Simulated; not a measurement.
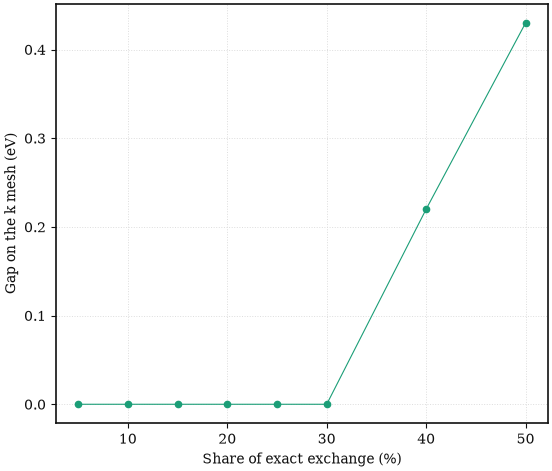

Smallest gap on the k mesh.

System: CsCl-type PbS, space group Pm-3m (No. 221), 2 atoms in the cell; cubic a = 3.654 Å. The share of short-range exact exchange is varied in a hybrid of HSE form (ω = 0.2 Å⁻¹). Computed with an electronic-structure code: built-in PAW, no spin polarisation, no spin-orbit coupling, 4×4×4 k mesh, 420 eV cutoff, Fermi-Dirac smearing of 0.05 eV.

> How does the gap change along the series?

There is no gap on the mesh up to 30 %; one has opened at 40 % (0.22 eV) and it reaches 0.43 eV at 50 %.

| share of exact exchange | gap (eV) |
| --- | --- |
| 5 % | none |
| 10 % | none |
| 15 % | none |
| 20 % | none |
| 25 % | none |
| 30 % | none |
| 40 % | 0.22 |
| 50 % | 0.43 |

The k mesh is coarse, so the values aren't converged, least of all with exact exchange. The PAW data sets were made with another functional. The usual form of PbS is rocksalt. Spin-orbit coupling is left out, which matters for Pb. So large a share of exact exchange usually overstates gaps.

Timing: 8 timed runs behind this (inputs of 2 atoms) took 9 to 17 s of wall time each (median 14 s), on 2 threads of Arm Neoverse V2 or Intel Xeon at 2.7 GHz. The hosts were shared with other jobs. The program was a development build.
